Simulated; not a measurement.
Run report: Al₁₂Ga₄HN₁₆ (charge +1), geometry relaxation (part 3 of 3)

Continued. System: Al₁₂Ga₄HN₁₆ (defect cell, 33 atoms in the cell, total charge +1). Method: DFT PBE, scalar-relativistic, plane waves, PAW, no spin polarisation; cutoff 420 eV, 2×2×2 k-mesh, Gaussian smearing of 0.01 eV. The structure derives from a Materials Project entry. It belongs to a series of runs on one base structure; here: H interstitial, charge +1, atoms relaxed at the host's cell.

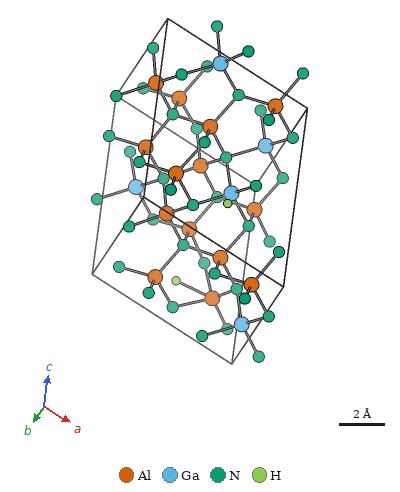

Fig. 1: The geometry at step 6 of the log (ball-and-stick view of the cell of the calculation, seen at an oblique angle; bonded neighbours outside the cell are drawn too).

### Log, continued
```
  k-point 2: bands = ["-7.6672", "-7.0610", "-6.7000", "-6.6305", "-6.5360", "-6.4575", "-6.3744", "-6.2533", "-6.2036", "-6.1435", "-6.0144", "-5.9224", "-5.7296", "-5.5615", "-5.4333", "-5.3726", "-5.2557", "-5.2507", "-5.2225", "-5.2079", "-5.2007", "-5.1901", "-5.0894", "-5.0837", "-5.0634", "-5.0426", "-4.8803", "-4.8756", "-4.7590", "-4.6098", "-4.5227", "-4.4112", "-4.2502", "-4.0559", "-4.0403", "-3.9032", "1.0321", "1.8187", "1.9291", "2.1910", "2.3458", "2.4637", "2.6399", "2.6858", "2.7497", "2.8797", "3.1592", "3.4379", "3.4754", "3.7194", "3.8224", "3.8667", "4.1970", "4.2683", "4.4055", "4.5497", "4.7223", "4.9874", "5.2752", "5.3498", "5.4179", "5.5477", "5.6152", "5.7206", "5.7837", "5.8943", "5.9292", "6.0633", "6.1520", "6.2439", "6.2774", "6.3030", "6.3486", "6.4096", "6.4469", "6.5258", "6.5583", "6.6088", "6.6924", "6.7240", "6.8483", "6.9096", "7.3077", "7.3867", "12.1122", "12.6872", "13.0207", "13.0524", "13.1900", "13.3153", "13.3939", "13.5713", "13.6820", "13.7197", "13.8310", "13.9722", "14.0836", "14.2302", "14.4904", "14.6424", "14.8190", "15.0787", "15.5271", "15.6731", "15.8440", "16.1072", "16.2817", "16.4470", "16.5493", "16.6793", "16.7276", "16.8044", "16.9426", "16.9897", "17.1502", "17.4321", "17.5008"]
--- Relaxed structure (10 steps of the walk, 10 accepted, 0 SCFs on fresh bases) ---
  F+E_penalty+E_count = -27785.59533284 eV   max|allowed force component| = 1.174e-2 eV/Å
  atoms:
    - { symbol: Al, position: [0.2846983721371364, 0.45723163477661233, 0.25000000000000006] }
    - { symbol: Al, position: [0.5393883940474922, 0.7113099495307894, 0.7565468164272742] }
    - { symbol: Al, position: [0.8202310249008451, 0.9561446975975083, 0.25000000000000006] }
    - { symbol: Al, position: [0.03284157762021808, 0.2047631331035155, 0.743453183572726] }
    - { symbol: Al, position: [0.20951816685106286, 0.04304978285656154, 0.25] }
    - { symbol: Al, position: [0.45224518719883255, 0.2912651739053576, 0.7490674662235076] }
    - { symbol: Al, position: [0.7027673666831913, 0.541830233683858, 0.25] }
    - { symbol: Al, position: [0.9531777209753252, 0.7921977076818503, 0.750932533776493] }
    - { symbol: Al, position: [0.5726947441784359, 0.9069755250629029, 0.4994457587411653] }
    - { symbol: Al, position: [0.8299609765169143, 0.16737166541279025, -0.0011872722687829055] }
    - { symbol: Al, position: [0.08114824878569704, 0.41855893768157326, 0.501187272268783] }
    - { symbol: Al, position: [0.32324898543727054, 0.6575297663217377, 0.0005542412588346863] }
    - { symbol: Ga, position: [0.9147633766045576, 0.580703877177354, -0.002331952868474606] }
    - { symbol: Ga, position: [0.16709532947303224, 0.833035830045829, 0.5023319528684747] }
    - { symbol: Ga, position: [0.4099057614753152, 0.09174377427350325, -0.0009993977345231747] }
    - { symbol: Ga, position: [0.6609051592098383, 0.34274317200802634, 0.5009993977345233] }
    - { symbol: N, position: [0.35791126110280846, 0.028037172457663767, 0.5000942772970774] }
    - { symbol: N, position: [0.6078307623771486, 0.27847232321392057, -0.0006053987916390987] }
    - { symbol: N, position: [0.8584361611687876, 0.5290777220055597, 0.5006053987916393] }
    - { symbol: N, position: [0.10781698380573101, 0.7779428951605865, -9.427729707745394e-5] }
    - { symbol: N, position: [0.47389138468250525, 0.6430815830366442, 0.25000000000000006] }
    - { symbol: N, position: [0.7254149854790767, 0.8977197451306054, 0.7530422426951933] }
    - { symbol: N, position: [0.9852685130903907, 0.15264572438928653, 0.25000000000000006] }
    - { symbol: N, position: [0.2223727427838836, 0.39467750243541233, 0.7469577573048071] }
    - { symbol: N, position: [0.8935614287204487, 0.7266504149110281, 0.25] }
    - { symbol: N, position: [0.13433604899717705, 0.9820039649389127, 0.7471729032171114] }
    - { symbol: N, position: [0.3881459240726265, 0.23491188117774092, 0.25000000000000017] }
    - { symbol: N, position: [0.6371631457800659, 0.4848310617218014, 0.752827096782889] }
    - { symbol: N, position: [0.01950190966511997, 0.34767358850659574, -0.006406107671036705] }
    - { symbol: N, position: [0.2759080173361565, 0.6040796961776325, 0.5064061076710368] }
    - { symbol: N, position: [0.5286687473889344, 0.8658018044199465, 0.029703097163050723] }
    - { symbol: N, position: [0.7489656502258838, 0.08609870725689578, 0.4702969028369496] }
    - { symbol: H, position: [0.5921826074280927, 0.9818100186399974, 0.25000000000000006] }
```

### Trajectory as extended XYZ (Å, eV, eV/Å), 6 of the 10 frames kept, from step=1 to step=10
```
33
Lattice="-5.0794 0.0000 -5.4552 -5.0866 0.0000 5.4556 5.0830 6.3021 -0.0002" Properties=species:S:1:pos:R:3:forces:R:3 step=1 energy=-27783.64318
Al   -2.5383    1.5755    0.9227    0.3311   0.0000   0.5232
Al   -2.5596    4.7077    0.9089   -0.0292  -0.3921  -0.1238
Al   -7.6477    1.5755    0.9052   -0.3949   0.0000  -0.3900
Al    2.5234    4.7455    0.9087   -0.0292   0.3921  -0.1238
Al   -0.0030    1.5755   -0.9247    0.5053   0.0000   1.1826
Al   -0.0026    4.7366   -0.8906   -0.1164   0.3121   0.0890
Al   -5.0834    1.5755   -0.9072   -0.2358   0.0000  -0.3597
Al   -5.0856    4.7165   -0.8905   -0.1164  -0.3121   0.0890
Al   -5.0931    3.1298    1.8241    0.4992   0.9980  -0.5677
Al   -5.0806   -0.0046   -3.6541   -0.0681   0.1001   0.0339
Al   -0.0012    3.1557    1.8011   -0.0681  -0.1001   0.0339
Al   -5.0931    0.0212    1.8241    0.4992  -0.9980  -0.5677
Ga   -7.6169   -0.0049   -1.8159    0.3718   0.1663  -0.0962
Ga   -2.5374    3.1560    3.6393    0.3718  -0.1663  -0.0962
Ga   -2.5650   -0.0038   -1.8203   -0.4296  -0.2934   0.1661
Ga   -2.5650    3.1548   -1.8203   -0.4296   0.2934   0.1661
N     0.5825    3.1784   -1.8028   -0.4512  -0.6100  -0.3492
N    -4.5368    0.0011   -1.8254    0.1663  -0.0580   0.0749
N    -4.5368    3.1499   -1.8254    0.1663   0.0580   0.0749
N    -4.5041   -0.0274    3.6528   -0.4512   0.6100  -0.3492
N    -4.4430    1.5755    0.8861   -0.3830   0.0000   0.5715
N    -4.4736    4.7104    0.9188    0.0543   0.0305   0.0252
N    -4.4734    1.5755   -4.5544    0.0375   0.0000  -0.1124
N     0.6094    4.7427    0.9186    0.0543  -0.0305   0.0252
N    -6.9862    1.5755   -0.8632   -0.0878   0.0000   0.0999
N    -1.9090    4.7356    4.5919   -0.1170   0.0190  -0.0291
N    -1.9223    1.5755   -0.8594    0.3036   0.0000  -0.8325
N    -1.9055    4.7176   -0.8635   -0.1170  -0.0190  -0.0291
N    -1.9160    0.0015    1.7783   -0.1253  -0.0479  -0.0558
N    -1.9160    3.1495    1.7783   -0.1253   0.0479  -0.0558
N    -7.0313   -0.0146    1.7646    0.4715   0.8085   0.4735
N    -1.9447    3.1657   -3.6909    0.4715  -0.8085   0.4735
H    -5.8812    1.5755    2.7167   -0.5289   0.0000   0.0352
33
Lattice="-5.0794 0.0000 -5.4552 -5.0866 0.0000 5.4556 5.0830 6.3021 -0.0002" Properties=species:S:1:pos:R:3:forces:R:3 step=3 energy=-27784.30892
Al   -2.5201    1.5755    0.9107   -0.2625   0.0000   0.1028
Al   -2.5274    4.7403    0.9179   -0.1280  -0.2437  -0.2460
Al   -7.6499    1.5755    0.8969   -0.0612   0.0000  -0.2207
Al    2.5556    4.7129    0.9177   -0.1280   0.2437  -0.2460
Al    0.0288    1.5755   -0.8650    0.2016   0.0000  -0.3211
Al   -0.0041    4.7175   -0.9013    0.0721  -0.1490  -0.0991
Al   -5.0936    1.5755   -0.9042    0.0641   0.0000   0.1515
Al   -5.0871    4.7357   -0.9011    0.0721   0.1490  -0.0991
Al   -5.0312    3.1851    1.7815    0.3002  -0.1850   0.2038
Al   -5.0863    0.0046   -3.6350    0.0360  -0.0547  -0.0176
Al   -0.0069    3.1465    1.8203    0.0360   0.0547  -0.0176
Al   -5.0312   -0.0340    1.7815    0.3002   0.1850   0.2038
Ga   -7.6175    0.0120   -1.8303   -0.1986  -0.0497   0.0953
Ga   -2.5381    3.1391    3.6249   -0.1986   0.0497   0.0953
Ga   -2.5851   -0.0314   -1.7969   -0.0928  -0.1582   0.2266
Ga   -2.5851    3.1825   -1.7969   -0.0928   0.1582   0.2266
N     0.5622    3.1405   -1.8284    0.0235   0.0903   0.0033
N    -4.5403   -0.0057   -1.8103    0.0857   0.0262  -0.0929
N    -4.5403    3.1567   -1.8103    0.0857  -0.0262  -0.0929
N    -4.5244    0.0105    3.6271    0.0235  -0.0903   0.0033
N    -4.4422    1.5755    0.9023    0.0144   0.0000  -0.1041
N    -4.4399    4.7624    0.8998   -0.0544  -0.0946   0.1759
N    -4.4621    1.5755   -4.5182    0.0121   0.0000  -0.0524
N     0.6431    4.6907    0.8996   -0.0544   0.0946   0.1759
N    -6.9930    1.5755   -0.8623    0.0256   0.0000   0.0340
N    -1.9109    4.7118    4.5928    0.0749   0.0267   0.0708
N    -1.8948    1.5755   -0.9061    0.2415   0.0000  -0.4337
N    -1.9073    4.7414   -0.8626    0.0749  -0.0267   0.0708
N    -1.9193   -0.0067    1.7662    0.0980  -0.0458  -0.0360
N    -1.9193    3.1577    1.7662    0.0980   0.0458  -0.0360
N    -6.9718    0.0371    1.8070    0.2713   0.5086   0.2319
N    -1.8852    3.1140   -3.6486    0.2713  -0.5086   0.2319
H    -6.2127    1.5755    2.6967   -1.2120   0.0000  -0.1883
33
Lattice="-5.0794 0.0000 -5.4552 -5.0866 0.0000 5.4556 5.0830 6.3021 -0.0002" Properties=species:S:1:pos:R:3:forces:R:3 step=5 energy=-27784.93771
Al   -2.5152    1.5755    0.8997   -0.0478   0.0000  -0.2149
Al   -2.5182    4.7497    0.9220   -0.0952  -0.0915  -0.0686
Al   -7.6527    1.5755    0.8768   -0.1728   0.0000  -0.3668
Al    2.5648    4.7035    0.9218   -0.0952   0.0915  -0.0686
Al    0.0529    1.5755   -0.8813   -0.2224   0.0000  -0.3784
Al    0.0096    4.7119   -0.9004    0.0580  -0.0882  -0.0290
Al   -5.0844    1.5755   -0.8985    0.0952   0.0000   0.1012
Al   -5.0734    4.7412   -0.9002    0.0580   0.0882  -0.0290
Al   -4.9939    3.1726    1.7935    0.0449  -0.2467   0.1799
Al   -5.0799    0.0021   -3.6353    0.0254  -0.0184  -0.0198
Al   -0.0004    3.1489    1.8199    0.0254   0.0184  -0.0198
Al   -4.9939   -0.0215    1.7935    0.0449   0.2467   0.1799
Ga   -7.6160    0.0096   -1.8278   -0.1265  -0.0509   0.0330
Ga   -2.5366    3.1414    3.6274   -0.1265   0.0509   0.0330
Ga   -2.5868   -0.0480   -1.7737    0.0355   0.0048   0.2659
Ga   -2.5868    3.1991   -1.7737    0.0355  -0.0048   0.2659
N     0.5712    3.1426   -1.8262    0.2146   0.1752   0.0862
N    -4.5328   -0.0063   -1.8113    0.0376   0.0004  -0.0428
N    -4.5328    3.1573   -1.8113    0.0376  -0.0004  -0.0428
N    -4.5153    0.0085    3.6294    0.2146  -0.1752   0.0862
N    -4.4284    1.5755    0.8994    0.0808   0.0000  -0.0976
N    -4.4312    4.7572    0.9108    0.0181  -0.0213   0.0561
N    -4.4592    1.5755   -4.5260    0.0739   0.0000   0.0164
N     0.6518    4.6959    0.9106    0.0181   0.0213   0.0561
N    -6.9855    1.5755   -0.8679    0.0568   0.0000   0.0128
N    -1.8962    4.7037    4.6043    0.0612  -0.0266   0.0641
N    -1.8693    1.5755   -0.9378   -0.0366   0.0000   0.2065
N    -1.8926    4.7495   -0.8511    0.0612   0.0266   0.0641
N    -1.9121   -0.0113    1.7641    0.0708  -0.0657   0.0199
N    -1.9121    3.1623    1.7641    0.0708   0.0657   0.0199
N    -6.9399    0.0825    1.8358    0.1477   0.4290   0.1681
N    -1.8533    3.0685   -3.6198    0.1477  -0.4290   0.1681
H    -6.5888    1.5755    2.6005   -0.8113   0.0000  -0.7045
33
Lattice="-5.0794 0.0000 -5.4552 -5.0866 0.0000 5.4556 5.0830 6.3021 -0.0002" Properties=species:S:1:pos:R:3:forces:R:3 step=6 energy=-27785.23804
Al   -2.5137    1.5755    0.9085    0.1191   0.0000  -0.3869
Al   -2.5168    4.7527    0.9267   -0.0835  -0.0715   0.0000
Al   -7.6676    1.5755    0.8420   -0.3208   0.0000  -0.4329
Al    2.5662    4.7004    0.9265   -0.0835   0.0715   0.0000
Al    0.0486    1.5755   -0.8900   -0.4171   0.0000  -0.2767
Al    0.0174    4.7124   -0.8946    0.0250   0.0038   0.0021
Al   -5.0763    1.5755   -0.8945    0.1028   0.0000   0.0378
Al   -5.0656    4.7407   -0.8944    0.0250  -0.0038   0.0021
Al   -4.9866    3.1605    1.8073    0.0001  -0.1516   0.0705
Al   -5.0753   -0.0007   -3.6332    0.0141   0.0172   0.0137
Al    0.0041    3.1518    1.8220    0.0141  -0.0172   0.0137
Al   -4.9866   -0.0095    1.8073    0.0001   0.1516   0.0705
Ga   -7.6161    0.0028   -1.8235   -0.0209  -0.0585  -0.0431
Ga   -2.5367    3.1482    3.6317   -0.0209   0.0585  -0.0431
Ga   -2.5791   -0.0408   -1.7561    0.1122   0.1563   0.2639
Ga   -2.5791    3.1918   -1.7561    0.1122  -0.1563   0.2639
N     0.5762    3.1459   -1.8187    0.2149   0.1368   0.0838
N    -4.5232   -0.0052   -1.8093   -0.0264  -0.0366  -0.0151
N    -4.5232    3.1563   -1.8093   -0.0264   0.0366  -0.0151
N    -4.5104    0.0051    3.6369    0.2149  -0.1368   0.0838
N    -4.4235    1.5755    0.9023    0.0425   0.0000  -0.0030
N    -4.4298    4.7491    0.9223    0.0375   0.0191  -0.0087
N    -4.4636    1.5755   -4.5335    0.1119   0.0000   0.0558
N     0.6532    4.7041    0.9221    0.0375  -0.0191  -0.0087
N    -6.9796    1.5755   -0.8801    0.0795   0.0000   0.0135
N    -1.8890    4.7047    4.6132    0.0383  -0.0846   0.0428
N    -1.8642    1.5755   -0.9195   -0.2481   0.0000   0.5891
N    -1.8854    4.7485   -0.8422    0.0383   0.0846   0.0428
N    -1.9066   -0.0167    1.7698    0.0254  -0.0985   0.0869
N    -1.9066    3.1677    1.7698    0.0254   0.0985   0.0869
N    -6.9357    0.1125    1.8447    0.0934   0.4876   0.1674
N    -1.8491    3.0385   -3.6109    0.0934  -0.4876   0.1674
H    -6.7136    1.5755    2.4442   -0.3301   0.0000  -0.9240
33
Lattice="-5.0794 0.0000 -5.4552 -5.0866 0.0000 5.4556 5.0830 6.3021 -0.0002" Properties=species:S:1:pos:R:3:forces:R:3 step=8 energy=-27785.58422
Al   -2.5033    1.5755    0.9529   -0.0265   0.0000  -0.1140
Al   -2.5161    4.7657    0.9434    0.0319   0.0222  -0.0442
Al   -7.7541    1.5755    0.7145    0.0249   0.0000   0.3510
Al    2.5669    4.6874    0.9433    0.0319  -0.0222  -0.0442
Al   -0.0238    1.5755   -0.9081    0.0822   0.0000   0.0342
Al    0.0297    4.7213   -0.8768    0.0072   0.0568  -0.0158
Al   -5.0471    1.5755   -0.8814    0.0716   0.0000  -0.0560
Al   -5.0533    4.7319   -0.8766    0.0072  -0.0568  -0.0158
Al   -4.9853    3.1451    1.8255   -0.0586   0.0207  -0.0351
Al   -5.0688   -0.0058   -3.6164    0.0037  -0.0352   0.0540
Al    0.0106    3.1569    1.8388    0.0037   0.0352   0.0540
Al   -4.9853    0.0060    1.8255   -0.0586  -0.0207  -0.0351
Ga   -7.6136   -0.0159   -1.8197    0.0431  -0.0618  -0.0723
Ga   -2.5342    3.1669    3.6355    0.0431   0.0618  -0.0723
Ga   -2.5436   -0.0084   -1.7390   -0.1385   0.0099   0.0761
Ga   -2.5436    3.1595   -1.7390   -0.1385  -0.0099   0.0761
N     0.5821    3.1516   -1.7982   -0.0582  -0.0444   0.0117
N    -4.4984   -0.0066   -1.7979   -0.0509   0.0134  -0.0077
N    -4.4984    3.1577   -1.7979   -0.0509  -0.0134  -0.0077
N    -4.5045   -0.0006    3.6574   -0.0582   0.0444   0.0117
N    -4.4130    1.5755    0.9222    0.0796   0.0000   0.0589
N    -4.4255    4.7426    0.9402    0.0105   0.0229   0.0241
N    -4.5057    1.5755   -4.5453   -0.0051   0.0000  -0.0781
N     0.6575    4.7106    0.9400    0.0105  -0.0229   0.0241
N    -6.9533    1.5755   -0.9285   -0.0418   0.0000   0.0957
N    -1.8791    4.7079    4.6294    0.0151  -0.0218  -0.0132
N    -1.9042    1.5755   -0.8280    0.0814   0.0000  -0.0495
N    -1.8755    4.7452   -0.8260    0.0151   0.0218  -0.0132
N    -1.8982   -0.0416    1.7927   -0.0064   0.0231   0.0255
N    -1.8982    3.1927    1.7927   -0.0064  -0.0231   0.0255
N    -6.9441    0.1888    1.8394    0.0671   0.0154  -0.0827
N    -1.8575    2.9622   -3.6162    0.0671  -0.0154  -0.0827
H    -6.7563    1.5755    2.1330    0.0025   0.0000  -0.0833
33
Lattice="-5.0794 0.0000 -5.4552 -5.0866 0.0000 5.4556 5.0830 6.3021 -0.0002" Properties=species:S:1:pos:R:3:forces:R:3 step=10 energy=-27785.59533
Al   -2.5011    1.5755    0.9413    0.0014   0.0000  -0.0034
Al   -2.5124    4.7678    0.9380    0.0041   0.0050   0.0073
Al   -7.7591    1.5755    0.7417    0.0083   0.0000   0.0117
Al    2.5706    4.6853    0.9378    0.0041  -0.0050   0.0073
Al   -0.0125    1.5755   -0.9082   -0.0037   0.0000   0.0042
Al    0.0288    4.7207   -0.8782   -0.0018   0.0018  -0.0004
Al   -5.0550    1.5755   -0.8778    0.0013   0.0000  -0.0001
Al   -5.0542    4.7325   -0.8780   -0.0018  -0.0018  -0.0004
Al   -4.9837    3.1476    1.8238   -0.0053  -0.0026  -0.0025
Al   -5.0731   -0.0075   -3.6145    0.0023   0.0015   0.0013
Al    0.0063    3.1585    1.8407    0.0023  -0.0015   0.0013
Al   -4.9837    0.0035    1.8238   -0.0053   0.0026  -0.0025
Ga   -7.6121   -0.0147   -1.8222    0.0021  -0.0022  -0.0050
Ga   -2.5327    3.1658    3.6331    0.0021   0.0022  -0.0050
Ga   -2.5538   -0.0063   -1.7356   -0.0031   0.0032   0.0002
Ga   -2.5538    3.1574   -1.7356   -0.0031  -0.0032   0.0002
N     0.5814    3.1517   -1.7996   -0.0021  -0.0023   0.0024
N    -4.5070   -0.0038   -1.7966   -0.0017  -0.0019   0.0003
N    -4.5070    3.1549   -1.7966   -0.0017   0.0019   0.0003
N    -4.5052   -0.0006    3.6560   -0.0021   0.0023   0.0024
N    -4.4074    1.5755    0.9232    0.0080   0.0000   0.0021
N    -4.4233    4.7458    0.9401   -0.0001   0.0032  -0.0003
N    -4.5103    1.5755   -4.5421    0.0001   0.0000  -0.0099
N     0.6597    4.7074    0.9400   -0.0001  -0.0032  -0.0003
N    -6.9642    1.5755   -0.9103   -0.0047   0.0000  -0.0001
N    -1.8795    4.7088    4.6244    0.0003  -0.0027   0.0033
N    -1.8957    1.5755   -0.8359    0.0011   0.0000  -0.0040
N    -1.8759    4.7444   -0.8310    0.0003   0.0027   0.0033
N    -1.9001   -0.0404    1.7904   -0.0007  -0.0001   0.0008
N    -1.9001    3.1914    1.7904   -0.0007   0.0001   0.0008
N    -6.9383    0.1872    1.8394    0.0012   0.0041  -0.0057
N    -1.8517    2.9639   -3.6161    0.0012  -0.0041  -0.0057
H    -6.7313    1.5755    2.1258   -0.0020   0.0000  -0.0040
```

### Results in brief

| quantity | value |
| --- | --- |
| outcome | converged |
| electrons treated | 168 |
| free energy | −27785.5953 eV |
| Fermi energy | 9.559 eV |
| gap on the k-point mesh | 4.28 eV |
| final volume | 349.51 Å³ |
| largest force (length of the vector) at the end | 0.014 eV/Å |
| hardware | 4 threads of Intel Xeon @ 2.90GHz (Ice Lake), 32 GiB of memory available, shared host |
| wall time | 38 s (CPU time 2.4 min) |
| peak memory | 0.99 GiB |

### Remarks

The cell is charged and computed with a neutralising background, so its energy and pressure depend on the cell and aren't those of a real crystal.
